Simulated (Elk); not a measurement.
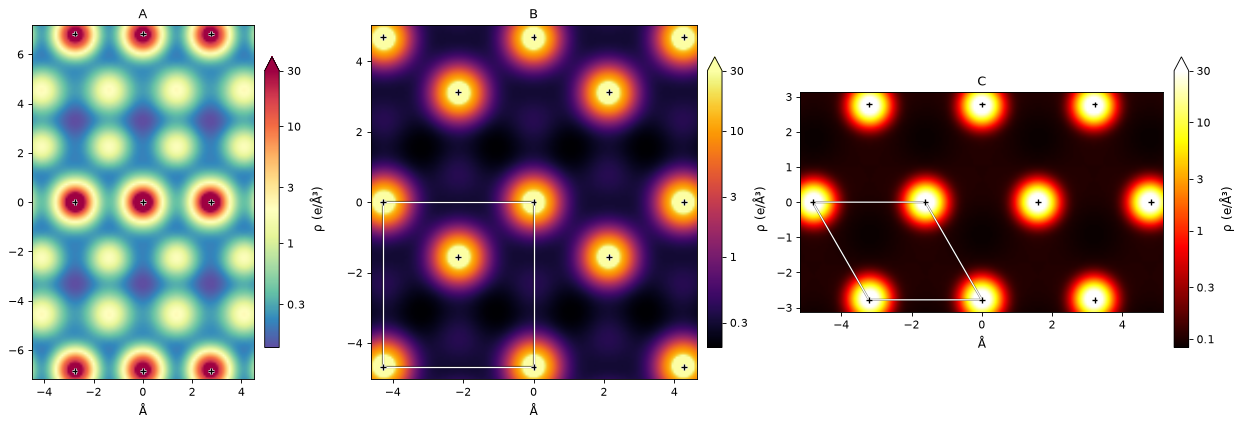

The total electron density of 3 systems, each on a plane through atoms (crosses mark nuclei in the plane).

Computed with Kohn-Sham DFT of a periodic cell, PBE, APW+lo converged in Elk.

System 1: Ru, the (110) plane of the conventional cell. Space group P6₃/mmc.

```yaml
crystal:
  lattice:
    - [2.70580, 0.00000, 0.00000]
    - [-1.35290, 2.34329, 0.00000]
    - [0.00000, 0.00000, 4.28190]
  atoms:
    - { symbol: Ru, position: [0.66667, 0.33333, 0.75000] }
    - { symbol: Ru, position: [0.33333, 0.66667, 0.25000] }
```

System 2: Mg, the (001) plane of the conventional cell. Space group P6₃/mmc.

System 3: PdPt, the (010) plane of the conventional cell. Space group R-3m; a structure from a database of computed crystals, not necessarily the ambient phase.

```
Pt Pd
1.0
     2.76680    0.00000    0.00000
    -1.38340    2.39612    0.00000
     0.00000    0.00000   13.68110
Pt Pd
3 3
Cartesian
  0.0000 1.5974 2.2802
  0.0000 0.0000 6.8406
  1.3834 0.7987 11.4009
  0.0000 0.0000 0.0000
  1.3834 0.7987 4.5603
  0.0000 1.5974 9.1208
```

Which map belongs to which system?

Panel A is system 3, PdPt: the plane holds Pt and Pd. Pt–Pt (2.77 Å): ρ is about 0.39 e/Å³ halfway. Panel B is system 1, Ru: the plane holds Ru. Ru–Ru (2.65 Å): ρ at the midpoint is about 0.43 e/Å³. Panel C is system 2, Mg: the plane holds Mg. Mg–Mg (3.21 Å): ρ is about 0.1 e/Å³ halfway.

Timing: 3 timed runs behind this (PBE single point; inputs of 2 atoms) took 19 s to 4.1 min of wall time each, on 4 threads of various Arm Neoverse and Intel Xeon processors. Launch command: `OMP_NUM_THREADS=4 elk`. The hosts were shared, so the times are rough.
